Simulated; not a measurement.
HfS3: several calculations on one system

## 1. Relaxation

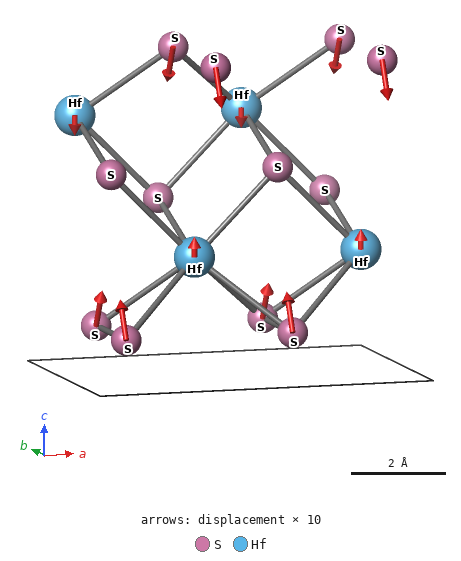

This is a relaxation of a slab of composition HfS₃. The starting structure is drawn; red arrows show the displacements, magnified 10 times.

The picture is a ball-and-stick view of the 2 × 1 repeat of the cell, outlined in the plane, without the vacuum, seen slightly off an axis.

Case: biaxial strain +0.040, atoms relaxed.

Method: DFT PBE+D3(BJ), scalar-relativistic, plane waves, PAW.

Input file:
```yaml
crystal:
  lattice:
    - [3.724509153, 0.0, 0.0]
    - [0.0, 5.2723534749, 0.0]
    - [0.0, 0.0, 37.797912402]
  atoms:
    - { symbol: S, position: [0.25, 0.6303663216, 0.4222768146] }
    - { symbol: S, position: [0.25, 0.2163563286, 0.4222790699] }
    - { symbol: Hf, position: [0.75, 0.4233694067, 0.46344996] }
    - { symbol: S, position: [0.75, 0.9233728531, 0.4872849672] }
    - { symbol: S, position: [0.25, 0.4233762103, 0.5127150328] }
    - { symbol: Hf, position: [0.25, 0.9233796567, 0.53655004] }
    - { symbol: S, position: [0.75, 0.1303927348, 0.5777209301] }
    - { symbol: S, position: [0.75, 0.7163827418, 0.5777231854] }
  periodic: [true, true, false]
basis:
  ecutwfc: 420
kpoints:
  mp_grid: { grid: [8, 6, 1] }
  band_path:
    path:
      - [0, 0, 0]
      - [0.5, 0, 0]
      - [0.5, 0.5, 0]
      - [0, 0.5, 0]
      - [0, 0, 0]
      - [0.5, 0.5, 0]
    npoints: 8
hamiltonian:
  xc: pbe
  dispersion: d3bj
scf:
  occupations: { method: gaussian, width: 0.02 }
output:
  forces: true
  stress: true
  eigenvalues: true
relax:
  adjacent_minimum: "off"
  f_tol: 0.01
  max_steps: 40
```

Command:
```bash
dft run input.yaml --threads 2 --pin off --max-ram 6144MiB --backend cpu --events-out ev --progress --plain --runs-dir out
```

Q: Atoms of which element are displaced furthest, and by how much?

A: Sulfur: up to 0.093 Å, against 0.044 Å for hafnium.

Q: Describe the change and its energy.

A: The energy falls by 0.162 eV per cell of the calculation in 4 accepted moves (5 points after the start). Largest force component: 1.1 eV/Å at the start, 0.0027 eV/Å at the end. 1 step only repeated the SCF at the same geometry. The largest moves relative to the layer's centre, 0.093 Å, are those of S1, S2, S7 and S8. S7 goes at 28° to the normal (−c side). Largest moves by element: S 0.093 Å, Hf 0.044 Å. The cell doesn't change. Near-neighbour distances that change, for instance: S1–S2 2.183 → 2.095 Å, Hf6–S7 2.661 → 2.621 Å, Hf3–S5 2.634 → 2.602 Å, Hf3–S4 2.786 → 2.772 Å.

## 2. Relaxation

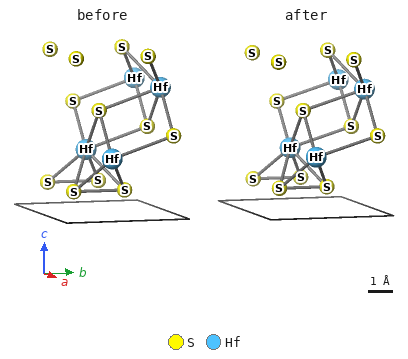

The structure of a slab of composition HfS$_{3}$ before (left) and after (right) a relaxation, at one scale.

The picture is a ball-and-stick view of the 2 × 1 repeat of the cell, outlined in the plane, without the vacuum, seen slightly off an axis.

Case: biaxial strain +0.070, atoms relaxed.

These are results of DFT PBE+D3(BJ), scalar-relativistic, plane waves, PAW, not measurements.

The input:
```yaml
crystal:
  lattice:
    - [3.831946917, 0.0, 0.0]
    - [0.0, 5.4244405944, 0.0]
    - [0.0, 0.0, 37.797912402]
  atoms:
    - { symbol: S, position: [0.25, 0.6303663216, 0.4222768146] }
    - { symbol: S, position: [0.25, 0.2163563286, 0.4222790699] }
    - { symbol: Hf, position: [0.75, 0.4233694067, 0.46344996] }
    - { symbol: S, position: [0.75, 0.9233728531, 0.4872849672] }
    - { symbol: S, position: [0.25, 0.4233762103, 0.5127150328] }
    - { symbol: Hf, position: [0.25, 0.9233796567, 0.53655004] }
    - { symbol: S, position: [0.75, 0.1303927348, 0.5777209301] }
    - { symbol: S, position: [0.75, 0.7163827418, 0.5777231854] }
  periodic: [true, true, false]
basis:
  ecutwfc: 420
kpoints:
  mp_grid: { grid: [8, 6, 1] }
  band_path:
    path:
      - [0, 0, 0]
      - [0.5, 0, 0]
      - [0.5, 0.5, 0]
      - [0, 0.5, 0]
      - [0, 0, 0]
      - [0.5, 0.5, 0]
    npoints: 8
hamiltonian:
  xc: pbe
  dispersion: d3bj
scf:
  occupations: { method: gaussian, width: 0.02 }
output:
  forces: true
  stress: true
  eigenvalues: true
  write_density: true
  write_potential: true
  elf: true
  volumetric_format: npy
relax:
  adjacent_minimum: "off"
  f_tol: 0.01
  max_steps: 40
```

Command:
```bash
dft run input.yaml --threads 2 --pin off --max-ram 6144MiB --backend cpu --events-out ev --progress --plain --runs-dir out
```

Question: Describe what moved and what it gained.

Answer: The largest moves relative to the layer's centre, 0.16 Å, are those of S1, S2, S7 and S8. S1 goes at 28° to the normal (+c side). By element the largest moves are S 0.16 Å, Hf 0.08 Å. The cell stays as it was. Some distances before and after: S1–S2 2.246 → 2.093 Å, Hf6–S7 2.712 → 2.643 Å, Hf3–S5 2.672 → 2.619 Å, Hf3–S4 2.858 → 2.835 Å. Among the angles between lasting bonds that change: Hf6–S7–Hf6 89.9° → 92.9°, Hf3–S4–Hf3 143.3° → 146.1°, Hf6–S4–Hf6 91.6° → 94.0°. The energy falls by 0.457 eV per cell of the calculation in 4 accepted moves (5 points after the start). The largest force component goes from 1.8 to 0.0092 eV/Å. 1 step only repeated the SCF at the same geometry. The run took of the order of 4 core-minutes on a shared host.

## 3. A change

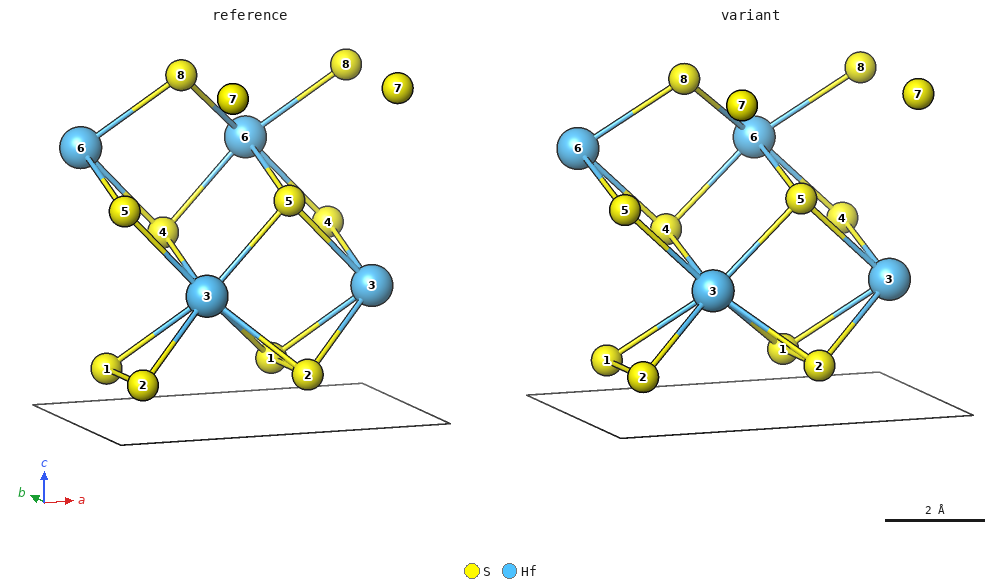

Left: a slab of composition HfS3 (cut from the P2_1/m phase). Right: the same structure after one change, at the same scale. The picture is a ball-and-stick view of the 2 × 1 repeat of the cell, outlined in the plane, without the vacuum, seen slightly off an axis.

The calculation used DFT PBE+D3(BJ), scalar-relativistic, plane waves, PAW. Set-up: plane-wave cutoff 420 eV; k-point mesh 8 × 6 × 1; occupations gaussian; smearing width 0.02 eV; no spin polarisation.

### What was changed?

The sheet is strained in its plane (biaxially) by +7.0 %. The atoms are relaxed.

### And its effect?

Energy change: +80.0 meV per atom. In the plane the drawn cell goes a 7.163 → 7.664 Å (+7.0 %), b 5.070 → 5.424 Å (+7.0 %). The largest moves relative to the cell and the layer's centre, 0.16 Å, are those of S1, S2, S7 and S8. S1 goes at 28° to the normal (+c side). Largest moves by element: S 0.16 Å, Hf 0.08 Å. Near-neighbour distances before and after: Hf–S 2.690 → 2.835 Å, Hf–S 2.591 → 2.619 to 2.643 Å, S–S 2.099 → 2.093 Å. The space group stays Pmmn (No. 59).

## 4. Series

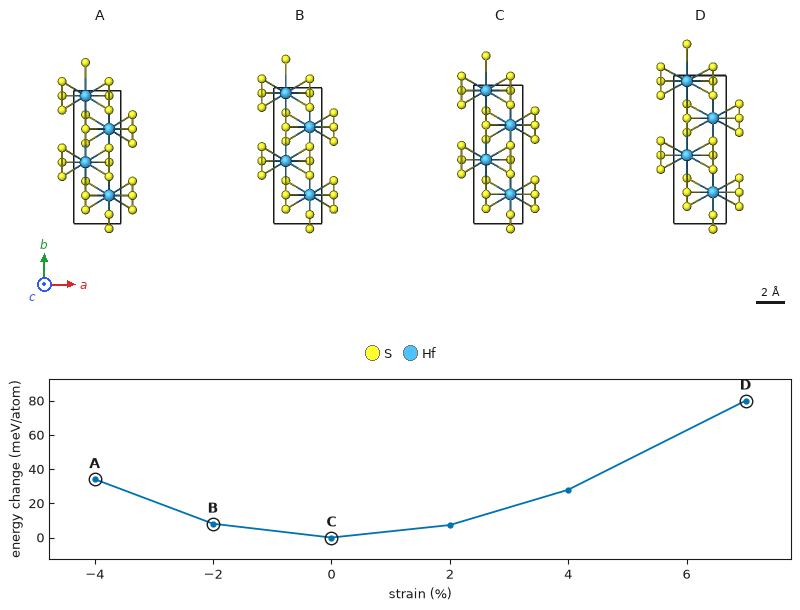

Members of a series of calculations on a slab of composition HfS₃ (cut from the P2_1/m phase), marked on the first curve. Style: ball-and-stick. Shown: the 1 × 2 repeat of the cell, outlined in the plane, without the vacuum, along the c axis.

All numbers below come from an electronic-structure code, DFT PBE+D3(BJ), scalar-relativistic, plane waves, PAW. Settings: plane-wave cutoff 420 eV; k-point mesh 8 × 6 × 1; occupations gaussian; smearing width 0.02 eV; no spin polarisation.

**Which kind of strain is it, and how does the structure respond?**

A sheet under strain in its plane, biaxially. A (strain −4.0 %): energy change 34.1 meV/atom. B (strain −2.0 %): energy change 8.1 meV/atom. C (strain 0.0 %): energy change 0.0 meV/atom. D (strain 7.0 %): energy change 80.0 meV/atom. The rest compares A with D. In the plane the drawn cell goes a 3.438 → 3.832 Å (+11.5 %), b 9.734 → 10.849 Å (+11.5 %). Among the bonded contacts that change: Hf–S 2.612 → 2.835 Å, Hf–S 2.570 → 2.619 to 2.643 Å, S–S 2.101 → 2.093 Å.
